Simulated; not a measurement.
# Al2O3: what the fields show

Input

```
crystal:
  lattice:
    - [4.83555843, -2.75216853, 0.0]
    - [4.83555843, 2.75216853, 0.0]
    - [0.0, 0.0, 4.92453293]
  atoms:
    - { symbol: Al, position: [0.99232898, 0.67136322, 0.93177223] }
    - { symbol: Al, position: [0.32863678, 0.00767102, 0.93177223] }
    - { symbol: Al, position: [0.67136322, 0.99232898, 0.43177223] }
    - { symbol: Al, position: [0.00767102, 0.32863678, 0.43177223] }
    - { symbol: O, position: [0.78089821, 0.21910179, 0.4891512] }
    - { symbol: O, position: [0.89893713, 0.65883601, 0.58752217] }
    - { symbol: O, position: [0.34116399, 0.10106287, 0.58752217] }
    - { symbol: O, position: [0.65883601, 0.89893713, 0.08752217] }
    - { symbol: O, position: [0.10106287, 0.34116399, 0.08752217] }
    - { symbol: O, position: [0.21910179, 0.78089821, 0.9891512] }
basis:
  ecutwfc: 420
kpoints:
  mp_grid: { grid: [6, 6, 6] }
hamiltonian:
  xc: lda
scf:
  occupations: { method: gaussian, width: 0.02 }
output:
  forces: true
  stress: true
  eigenvalues: true
  write_density: true
  write_potential: true
  elf: true
  volumetric_format: npy
relax:
  adjacent_minimum: "off"
  f_tol: 0.01
  max_steps: 60
  cell: { stress_tol: 0.05 }
```

Command:

```sh
dft run input.yaml --threads 2 --pin off --max-ram 5120MiB --backend cpu --events-out ev --progress --plain --runs-dir out
```

Below, planes, directions and counts refer to the conventional cell (a = 9.63 Å, b = 5.47 Å, c = 4.89 Å, α = 90.00°, β = 90.00°, γ = 90.00°).

The fields are those of the run's last geometry, not of the input's.

Space group Cmc2₁; a cell that goes back to a database of computed crystals (as listed there, or changed since), not necessarily the ambient phase.

Method: DFT LDA, scalar-relativistic, plane waves, PAW.

The density is the valence pseudo-density of a PAW calculation; it isn't the true density close to the nuclei.

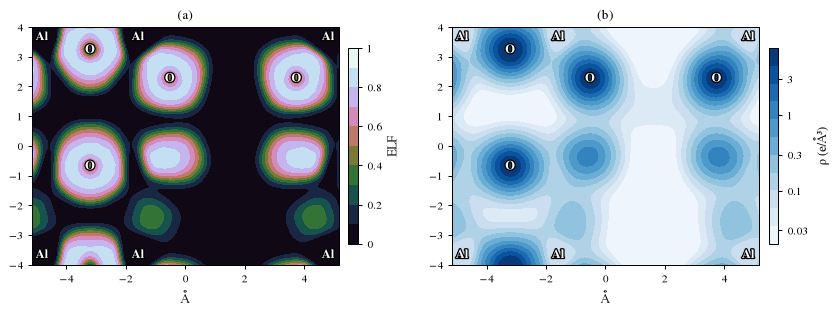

Figure 1. (a) electron localisation function; (b) valence charge density (pseudo) on the (011) plane of the conventional cell.

Describe what can be read from this map.

The section cuts through Al and O sites.
Atoms just off the plane (Al, 0.6 Å away and O, 0.7 Å away) can leave unmarked features too.
Al–O (1.67 Å): ρ at the midpoint is about 0.93 e/Å³; the ELF peaks at about 0.85 in the valence shell of O, 0.6 Å from its nucleus, and is about 0.80 at the midpoint.
Al–O (1.78 Å): the density is about 0.75 e/Å³ at the midpoint; the ELF peaks at about 0.85 in the valence shell of O, 0.7 Å from its nucleus, and is about 0.85 at the midpoint.
Between the atoms the lowest density in this plane is 0.005 e/Å³.
The ELF also peaks beside O, away from the bonds: lone-pair regions.

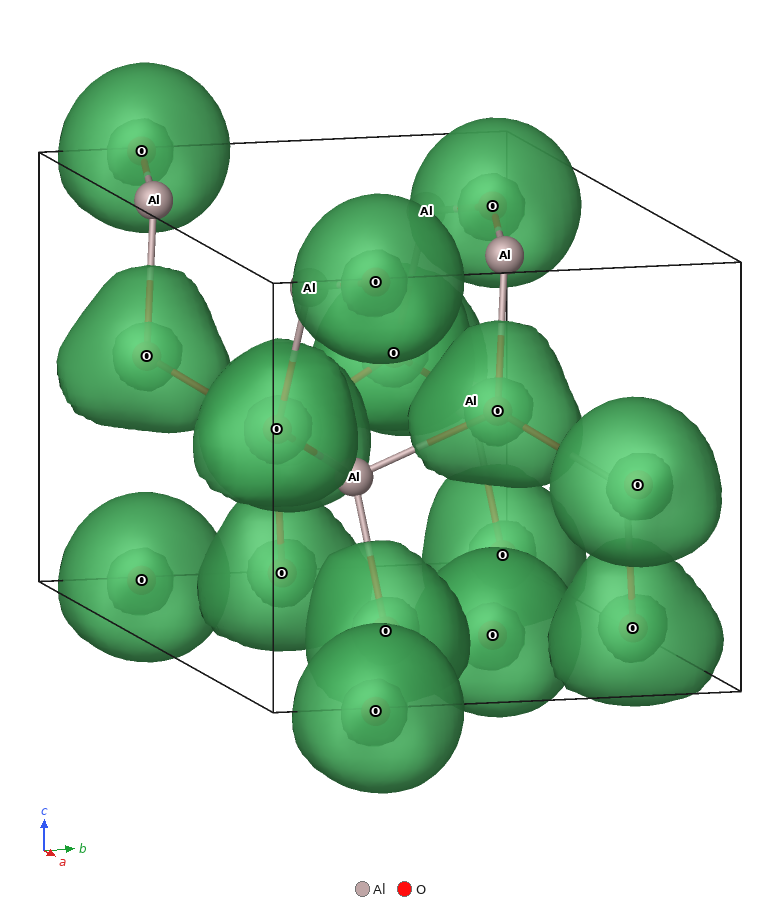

Figure 2. Isosurface of the ELF at 0.7 (green), seen at an oblique angle. Core shells and regions of very low density are left out. Sticks mark near contacts.

Identify the bonds, lone pairs and shells in this picture.

The ELF exceeds this value in twelve regions on O in which the atom's valence shell and bonds are merged, counted in one cell of 20 atoms. Any copies at cell faces, edges or corners count once.

Metal or insulator at this level of theory?

It is gapped, with a Kohn–Sham gap of 4.3 eV at the computed k-points, an upper bound to the gap of this method.

The LDA cell relaxation behind this (10 atoms in its input) took 4.5 min (wall time) on 2 threads of AMD EPYC (Zen 3), with a peak memory of 0.49 GiB. The host was shared, so the time is rough. The program was a development build.
